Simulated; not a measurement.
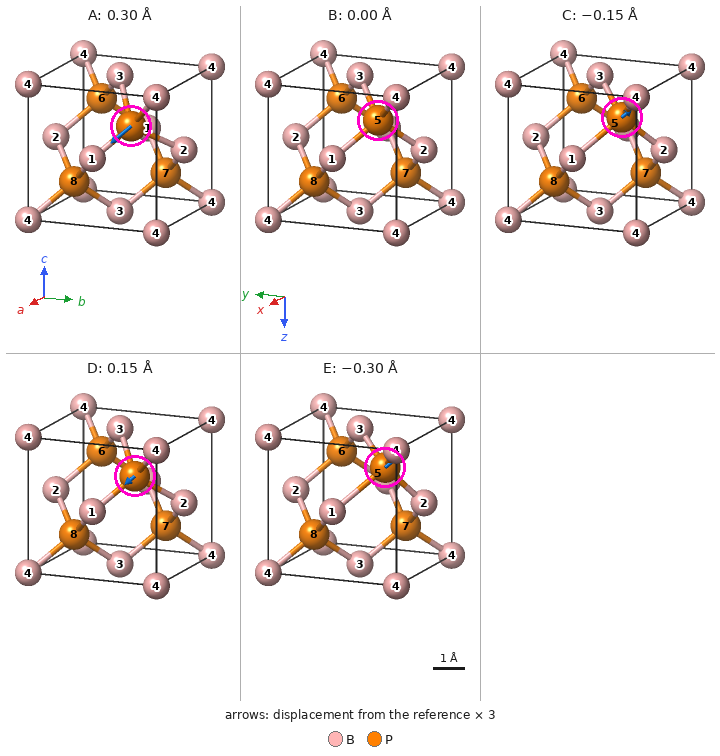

Solid BP (F-43m): P5 (one in each cell of 8 atoms) is moved along Cartesian [1 1 1], all else fixed. Style: ball-and-stick. Shown: the cell of the calculation, slightly off an axis. The ringed atoms are those of the scanned coordinate. Blue arrows: displacements from the reference.

All numbers below come from DFT PBE, scalar-relativistic, plane waves, PAW. Set-up: plane-wave cutoff 420 eV; k-point mesh 6 × 6 × 6; occupations gaussian; smearing width 0.05 eV; no spin polarisation. Energies (free energies at the smearing named) are counted from the cell as listed in its source, which wasn't relaxed.

**Rank the frames from lowest to highest energy.**

Lowest first: B (the displacement 0.00 Å, 0 meV/cell), C (the displacement −0.15 Å, 226 meV/cell), D (the displacement 0.15 Å, 286 meV/cell), E (the displacement −0.30 Å, 796 meV/cell), A (the displacement 0.30 Å, 1315 meV/cell). Over the whole scan: the lowest computed point lies at the displacement 0.00 Å (0 meV/cell). The end points stand at 796 meV/cell (−0.30 Å) and 1315 meV/cell (0.30 Å). A fit over the points gives a curvature at zero of about 23 eV/Å². The well is lopsided: at ±0.3000 Å the energy is 1.7 times higher on the positive side. At the highest point the shortest interatomic distance is 1.67 Å, against 1.97 Å in the reference. The distortion takes the space group from F-43m to R3m.

Cost: 10 of the runs behind this (PBE single point; inputs of 8 atoms) took 2.5 to 4.2 s of wall time each (median 3.1 s), on 2 threads of Arm Neoverse V2. Launch command: `dft run input.yaml --threads 2 --pin off --max-ram 5120MiB --backend cpu --events-out ev --progress --plain --runs-dir out`. The hosts were shared, and the program was a development build.
